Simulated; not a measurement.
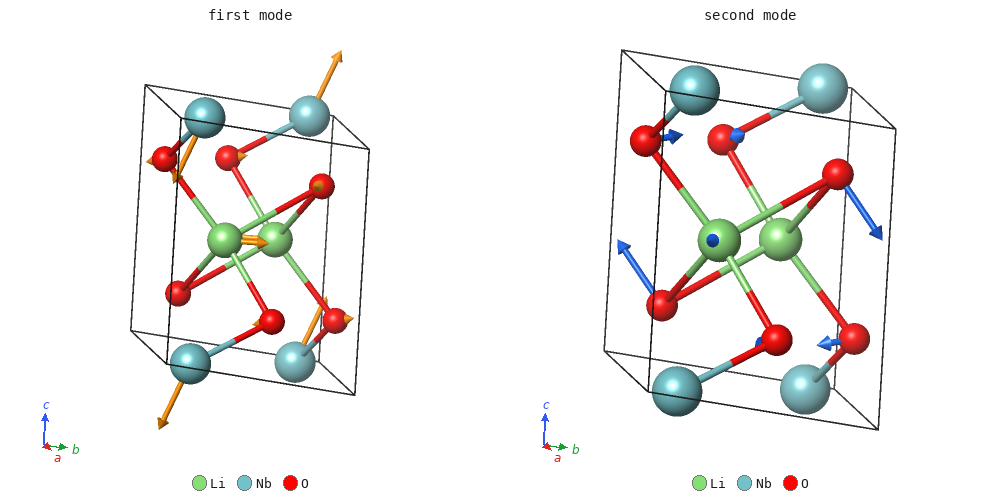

The system is LiNbO₃ (C2/m, No. 12; 10 atoms in the cell); the picture shows the reference structure; its two panels give the patterns of the first and the second mode as arrows. The energy is mapped over two normal modes frozen in (zone-centre modes of the 10-atom cell of this scan). The first coordinate is: amplitude of mode 4 (67 cm⁻¹), largest displacement; the second: amplitude of mode 5 (181 cm⁻¹), largest displacement. Nothing is relaxed (the cell and all other modes fixed). Grid: 11 × 11 points; 66 points were computed and 55 follow by symmetry. Points are written as (first, second). Energies are in eV per cell, from the lowest grid point. These are results of DFT PBEsol, scalar-relativistic, plane waves, PAW, not measurements. Settings: cutoff 520 eV, k-mesh 6×6×6, gaussian smearing 0.05 eV, no spin polarisation.

Its coordinates:

```yaml
crystal:
  lattice:
    - [2.51264, -4.81604, 0.04462]
    - [2.51264, 4.81604, 0.04462]
    - [-1.10634, 0.00000, 4.92743]
  atoms:
    - { symbol: Li, position: [0.33583, 0.66417, 0.50000] }
    - { symbol: Li, position: [0.66417, 0.33583, 0.50000] }
    - { symbol: Nb, position: [0.15607, 0.84393, 0.00000] }
    - { symbol: Nb, position: [0.84393, 0.15607, 0.00000] }
    - { symbol: O, position: [0.80170, 0.80170, 0.79722] }
    - { symbol: O, position: [0.19830, 0.19830, 0.20278] }
    - { symbol: O, position: [0.03599, 0.45190, 0.76346] }
    - { symbol: O, position: [0.54810, 0.96401, 0.23654] }
    - { symbol: O, position: [0.96401, 0.54810, 0.23654] }
    - { symbol: O, position: [0.45190, 0.03599, 0.76346] }
```

The input of one point:

```yaml
crystal:
  lattice:
    - [2.5126354523, -4.8160395099, 0.0446190129]
    - [2.5126354523, 4.8160395099, 0.0446190129]
    - [-1.1063447018, 0.0, 4.9274259848]
  atoms:
    - { symbol: Li, position: [0.3358307572, 0.6641692428, 0.5] }
    - { symbol: Li, position: [0.6641692428, 0.3358307572, 0.5] }
    - { symbol: Nb, position: [0.1560743354, 0.8439256646, 0.0] }
    - { symbol: Nb, position: [0.8439256646, 0.1560743354, 0.0] }
    - { symbol: O, position: [0.8016986348, 0.8016986348, 0.7972172988] }
    - { symbol: O, position: [0.1983013652, 0.1983013652, 0.2027827012] }
    - { symbol: O, position: [0.0359850367, 0.4519034523, 0.763463303] }
    - { symbol: O, position: [0.5480965477, 0.9640149633, 0.236536697] }
    - { symbol: O, position: [0.9640149633, 0.5480965477, 0.236536697] }
    - { symbol: O, position: [0.4519034523, 0.0359850367, 0.763463303] }
basis:
  ecutwfc: 520.0
kpoints:
  mp_grid: { grid: [6, 6, 6] }
hamiltonian:
  xc: pbesol
  pseudopotentials: { kind: paw, paw: { folder: soft_1 } }
scf:
  occupations: { method: gaussian, width: 0.05 }
output:
  forces: true
  stress: true
  eigenvalues: true
  write_density: true
  write_potential: true
  elf: true
  volumetric_format: npy
```

Range: amplitude of mode 4 (67 cm⁻¹), largest displacement from −0.308 to 0.308 Å; amplitude of mode 5 (181 cm⁻¹), largest displacement from −0.546 to 0.546 Å.

Predict the map.

The lowest grid point is at (0.000 Å, 0.000 Å). No other kind of well shows on this grid. The highest grid point, (−0.308 Å, −0.546 Å), lies 1.79 eV above the lowest. The gap on the k-mesh is 3.7 eV at the lowest point and runs from 2.7 to 3.7 eV over the map.

```tsv
second ↓, first →	−0.308	−0.246	−0.185	−0.123	−0.062	0.000	0.062	0.123	0.185	0.246	0.308
0.546	1.22	1.12	1.08	1.08	1.09	1.10	1.09	1.08	1.08	1.12	1.22
0.437	0.80	0.68	0.63	0.63	0.63	0.64	0.63	0.63	0.63	0.68	0.80
0.328	0.52	0.39	0.34	0.32	0.32	0.32	0.32	0.32	0.34	0.39	0.52
0.218	0.36	0.23	0.16	0.14	0.13	0.13	0.13	0.14	0.16	0.23	0.36
0.109	0.31	0.16	0.08	0.05	0.03	0.03	0.03	0.05	0.08	0.16	0.31
0.000	0.34	0.18	0.08	0.03	0.01	0.00	0.01	0.03	0.08	0.18	0.34
−0.109	0.44	0.26	0.15	0.08	0.04	0.03	0.04	0.08	0.15	0.26	0.44
−0.218	0.63	0.42	0.28	0.19	0.14	0.13	0.14	0.19	0.28	0.42	0.63
−0.328	0.90	0.67	0.50	0.39	0.32	0.30	0.32	0.39	0.50	0.67	0.90
−0.437	1.28	1.02	0.82	0.68	0.60	0.57	0.60	0.68	0.82	1.02	1.28
−0.546	1.79	1.49	1.26	1.10	1.01	0.98	1.01	1.10	1.26	1.49	1.79
```

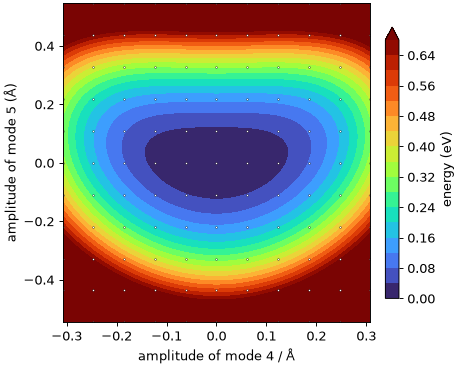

The picture shows filled contours, dots at the grid points, one colour for all values above the top of the scale. Between grid points the surface is interpolated.

Each point was launched as `dft run input.yaml --threads 4 --pin off --max-ram 8192MiB --backend cpu --events-out ev --progress --plain --runs-dir out`. The whole map (66 points run) took 8.8 min on 4 threads of AMD EPYC 7R43 64-Core Processor (Zen 3), on a shared host.
